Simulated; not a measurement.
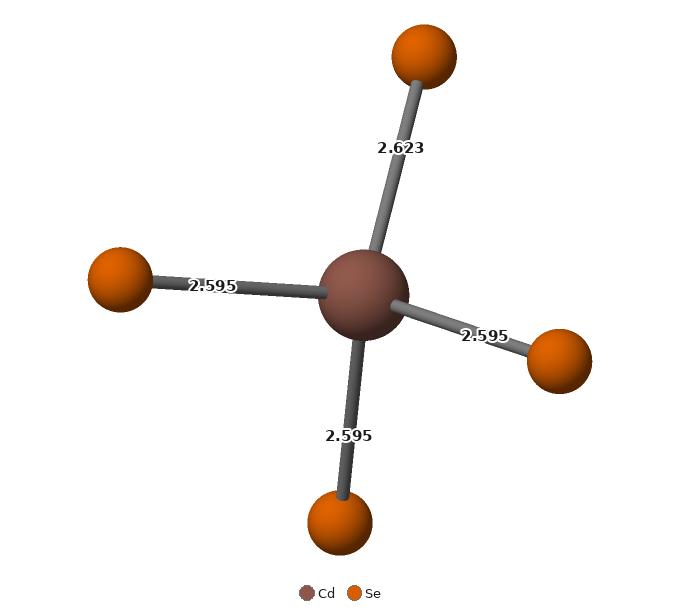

The surroundings of site Cd1 (at 0.000, 0.000, 0.002) in ZnCdSe$_{2}$ (R3m, No. 160), with bond lengths in Å.

Origin of the cell: the geometry relaxed with DFT, PBEsol, all-electron LAPW, scalar-relativistic.

```
CELL_PARAMETERS angstrom
4.13133 0.00000 0.00000
-2.06566 3.57783 0.00000
0.00000 0.00000 20.42615
ATOMIC_POSITIONS crystal
Zn 0.33333 0.66667 0.16607
Cd 0.00000 0.00000 0.00186
Se 0.00000 0.00000 0.13025
Se 0.33333 0.66667 0.28517
Zn 0.00000 0.00000 0.49940
Cd 0.66667 0.33333 0.33519
Se 0.66667 0.33333 0.46358
Se 0.00000 0.00000 0.61850
Zn 0.66667 0.33333 0.83273
Cd 0.33333 0.66667 0.66852
Se 0.33333 0.66667 0.79691
Se 0.66667 0.33333 0.95183
```

Bond valence s = exp((R0 − d)/b), R0 fitted to published crystal structures with b = 0.37 Å; R0 in Å: Cd2+–Se 2.372.

### Calculate the bond-valence sum of Cd1 from the bonds drawn.

3 × 0.547 + 1 × 0.507 = 2.15 v.u., against a formal valence of 2: overbonded (bonds short for this ion) by 0.15.

Further R0 (Å): Zn2+–Se 2.221.

### And over the whole structure?

| site | x, y, z | formal valence | bond-valence sum | difference |
| --- | --- | --- | --- | --- |
| Zn1 | 0.333, 0.667, 0.166 | +2 | 2.01 | 0.01 |
| Cd1 | 0.000, 0.000, 0.002 | +2 | 2.16 | 0.16 |
| Se1 | 0.000, 0.000, 0.130 | −2 | 1.95 | -0.05 |
| Se2 | 0.333, 0.667, 0.285 | −2 | 2.22 | 0.22 |

These sums include all anions within 5 Å. The global instability index (root mean square of the differences over all atoms) is 0.14 v.u.: moderate strain, common in real structures.

Cost: the run behind this (4 atoms in its input) needed 15 min (wall time) on one thread of Intel Xeon at 2.5 GHz (Skylake/Cascade Lake), with a peak memory of 0.73 GiB. The command was `dft run input.yaml --threads 1 --pin off --max-ram 3072MiB --backend cpu --events-out ev --progress --plain --runs-dir out`. The host was shared, so the time is rough. The program was a development build.
